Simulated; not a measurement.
## Electronic structure of HfTe₂ in real space

```xyz
3
Lattice="3.8886 0.0000 0.0000 -1.9443 3.3677 0.0000 0.0000 0.0000 6.5688" Properties=species:S:1:pos:R:3 pbc="T T T"
Hf    0.0000    0.0000    0.0000
Te    0.0000    2.2451    1.7918
Te    1.9443    1.1225    4.7770
```

Space group P-3m1; a cell that goes back to a database of computed crystals (as listed there, or changed since), not necessarily the ambient phase.

Theory: DFT PBE+D3(BJ), spin-orbit coupling, plane waves, PAW.

The density is the valence pseudo-density of a PAW calculation; it isn't the true density close to the nuclei.

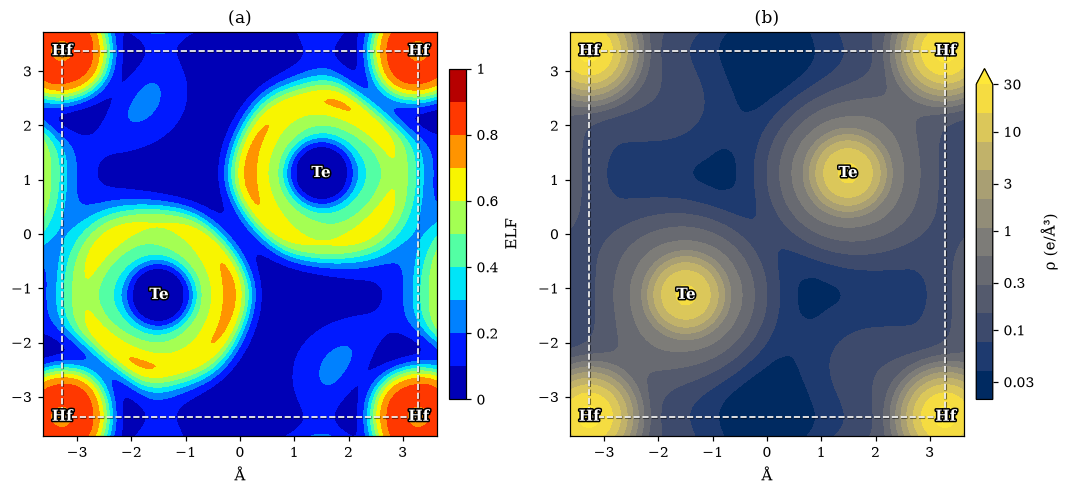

Figure 1. (a) electron localisation function; (b) valence charge density (pseudo) on the (110) plane of the conventional cell.

Interpret the plot.

- The plane passes through Hf and Te nuclei.
- Hf–Te (2.87 Å): ρ at the midpoint is about 0.36 e/Å³; the ELF peaks at about 0.70 in the valence shell of Te, 1.3 Å from its nucleus, and is about 0.55 at the midpoint.
- Between the atoms the lowest density in this plane is 0.01 e/Å³.
- The features right at Hf lie inside the PAW spheres, where the map follows smoothed inner orbitals and isn't to be read closely.

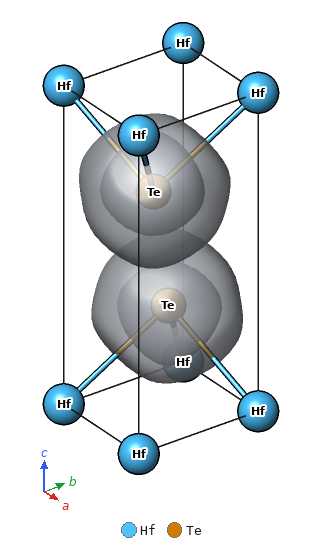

Figure 2. Isosurface of the electron localisation function at 0.55 (grey), seen slightly off an axis. Only the valence region is drawn (cores and ρ < 0.01 e/Å³ removed). Sticks mark near contacts.

Describe the localisation domains.

At this value the surface marks out two regions wrapped around Te (the valence shell of each), counted in one cell of 3 atoms. Any copies at cell faces, edges or corners count once.

Does the calculation give a band gap?

It is metallic or semimetallic at this level of theory: no gap opens.

Time and hardware: a run of the PBE+D3(BJ) single point with spin-orbit coupling behind this (3 atoms in its input) took 2.1 min of wall time on 2 threads of Arm Neoverse V2, with a peak memory of 1.2 GiB. The command was `dft run input.yaml --threads 2 --pin off --max-ram 5120MiB --backend cpu --events-out ev --progress --plain --runs-dir out`. The host was shared with other jobs. The program was a development build.
